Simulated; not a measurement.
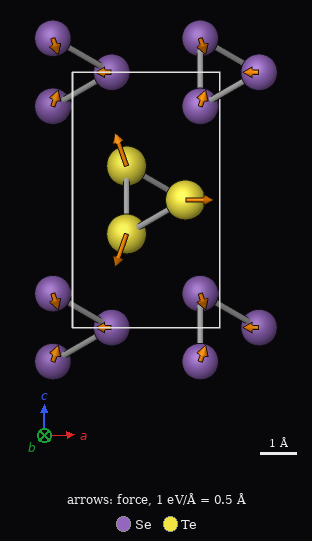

Starting geometry of a crystal of TeSe (set up in P2) with the computed forces as orange arrows. Style: ball-and-stick. Shown: the cell of the calculation, along the b axis.

Case: 3 of 6 Se sites taken by Te, cell and atoms relaxed.

All numbers below come from DFT PBE+D3(BJ), scalar-relativistic, plane waves, PAW. Settings: plane-wave cutoff 420 eV; k-point mesh 8 × 6 × 6; occupations gaussian; smearing width 0.1 eV; no spin polarisation; cell and atoms relaxed; force threshold 0.015 eV/Å; at most 60 steps.

Q: What follows when this structure is relaxed?

A: It isn't relaxed: the largest force vector, on Te atoms, is 2.07 eV/Å. The final displacements follow the starting forces only in part (cosine between the two patterns 0.76). A Se atom moves most relative to the cell: 0.26 Å along −a. Largest moves by element: Se 0.26 Å, Te 0.22 Å. Cell: a 4.192 → 4.241 Å (+1.2 %), b 5.550 → 5.513 Å (−0.7 %), c 7.260 → 7.206 Å (−0.8 %), α 90.0° → 90.1°. Volume −0.2 %. Some distances before and after: Te–Te 2.675 → 2.866 Å, Se–Se 2.675 → 2.491 Å, Te–Te 2.675 → 2.838 Å, Se–Se 2.675 → 2.587 Å. Among the angles between lasting bonds that change: Te–Te–Te 102.5° → 95.4°, Se–Se–Se 102.5° → 107.5°, Se–Se–Se 102.5° → 106.6°. The space group stays P2 (No. 3). The energy falls by 110 meV per atom in 5 accepted moves (6 points after the start). Largest force component: 2 eV/Å at the start, 0.011 eV/Å at the end. The pressure goes from 1.52 to 0.01 GPa. The SCF was repeated once at an unchanged geometry on a basis and grid sized afresh for the cell, which shifted the energy by less than 0.05 meV per atom at most.

Time and hardware: the PBE+D3(BJ) cell relaxation behind this (6 atoms in its input) took 5.7 min (wall time) on one thread of Intel Xeon 6975P-C (Granite Rapids), with a peak memory of 0.94 GiB. Launch command: `dft run input.yaml --threads 1 --pin off --max-ram 2560MiB --backend cpu --events-out ev --progress --plain --runs-dir out`. The host was shared, so the time is rough. The program was a development build.
